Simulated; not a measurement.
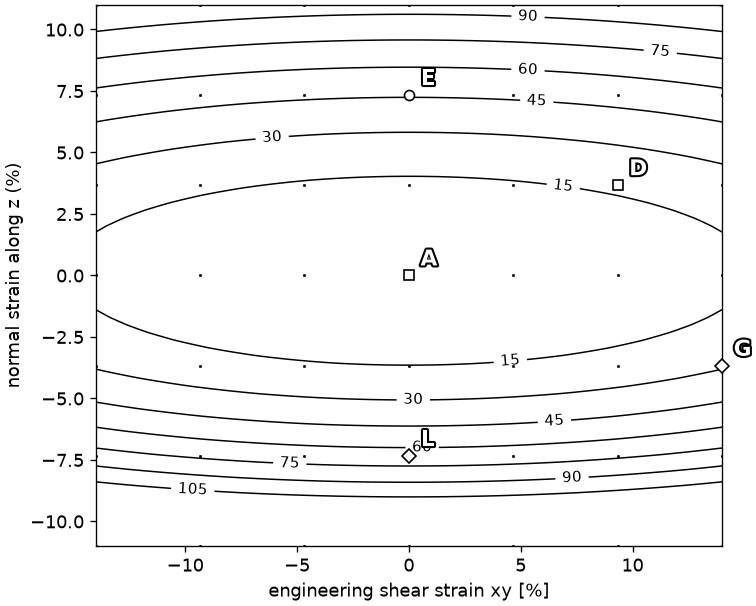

NaHF₂ (R-3m, No. 166; 4 atoms in the cell). The energy is mapped over two homogeneous strains (x along [1 0 0], y along [1 2 0], z along [0 0 1] of the conventional cell). Coordinates scanned: (1) engineering shear strain xy; (2) normal strain along z. Nothing is relaxed (fractional coordinates fixed). The scan uses a 7 × 7 grid; 28 points were computed and 21 follow by symmetry. Points are written as (first, second). Energies: meV/atom, counted from the lowest grid point. Level of theory: DFT PBEsol+D3(BJ), scalar-relativistic, plane waves, PAW. Settings: cutoff 520 eV, k-mesh 9×9×9, gaussian smearing 0.05 eV, no spin polarisation.

The picture shows contour lines labelled in meV/atom (none above 105), dots at the grid points, lettered points. Between grid points the surface is interpolated.

Is E the lowest point of the computed grid?

Answer. No. E lies 46 meV/atom above the lowest grid point, which is at (0.0 %, 0.0 %).

Which space group has the cell at each letter?

Answer. A: R-3m; D: P-1; E: R-3m; G: P-1; L: R-3m.

Cost: the run behind this (4 atoms in its input) took 12 min of wall time on one thread of Arm Neoverse N1. The command was `dft run input.yaml --threads 1 --pin off --max-ram 2048MiB --backend cpu --events-out ev --progress --plain --runs-dir out`. The host was shared with other jobs. The program was a development build.
